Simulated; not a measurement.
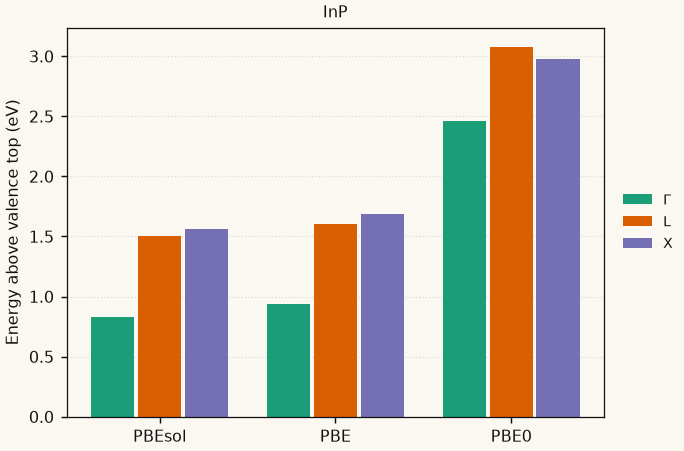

Lowest conduction level at each named k point, counted from the valence-band top at Γ, by several methods on one cell of zincblende InP, space group F-43m (No. 216), 2 atoms in the primitive cell, volume scaled by a factor 0.96; cubic a = 5.782 Å. All runs are without spin-orbit coupling and carry no moments. The cell is at 7 GPa in PBE.

| method | program | Γ (eV) | L (eV) | X (eV) |
| --- | --- | --- | --- | --- |
| PBEsol | LAPW | 0.83 | 1.50 | 1.56 |
| PBE | LAPW | 0.94 | 1.60 | 1.69 |
| PBE0 | unnamed code | 2.46 | 3.08 | 2.98 |

What does B3LYP give? It was run as: B3LYP, built-in PAW, 4×4×4 k mesh, 420 eV cutoff, Fermi-Dirac smearing of 0.05 eV.

Answer. Exact exchange opens the gap over the semilocal values shown, the highest of which is 0.94 eV (PBE) at Γ. B3LYP gives 2.04 eV at Γ, 2.74 eV at L and 2.85 eV at X, which is +1.10 eV from PBE at Γ.

How do the methods rank at Γ?

Answer. From low to high: PBEsol 0.83, PBE 0.94, B3LYP 2.04, PBE0 2.46 eV.

Do the methods agree on which of these conduction levels is lowest?

Answer. Yes: all put it at Γ.

Settings. PBEsol: all-electron LAPW, 8×8×8 k mesh, Fermi-Dirac smearing of 0.05 eV. PBE: all-electron LAPW, 8×8×8 k mesh, Fermi-Dirac smearing of 0.05 eV. PBE0: built-in PAW, 4×4×4 k mesh, 420 eV cutoff, Fermi-Dirac smearing of 0.05 eV.

These are four of the 29 methods that were run on this cell. The runs come from different bases and meshes, which adds differences of its own. Spin-orbit coupling is left out, which matters for In. LDA, GGA and most meta-GGA functionals understate gaps. B3LYP and PBE0: the k mesh is coarse, so the values aren't converged, least of all with exact exchange. B3LYP and PBE0: the PAW data sets were made with another functional.

Wall-clock times with 2 atoms in the input: B3LYP single point, 9.8 s on 2 threads; PBE single point, 11 s on one thread; PBE0 single point, 11 s on 2 threads; PBEsol single point, 18 s on one thread. They ran on various Arm Neoverse and Intel Xeon processors. Launch command of the longest: `dft run input.yaml --threads 1 --pin off --max-ram 3072MiB --backend cpu --events-out ev --progress --plain --runs-dir out`. The times give a sense of scale, and aren't a controlled comparison. The hosts were shared, and the program was a development build.
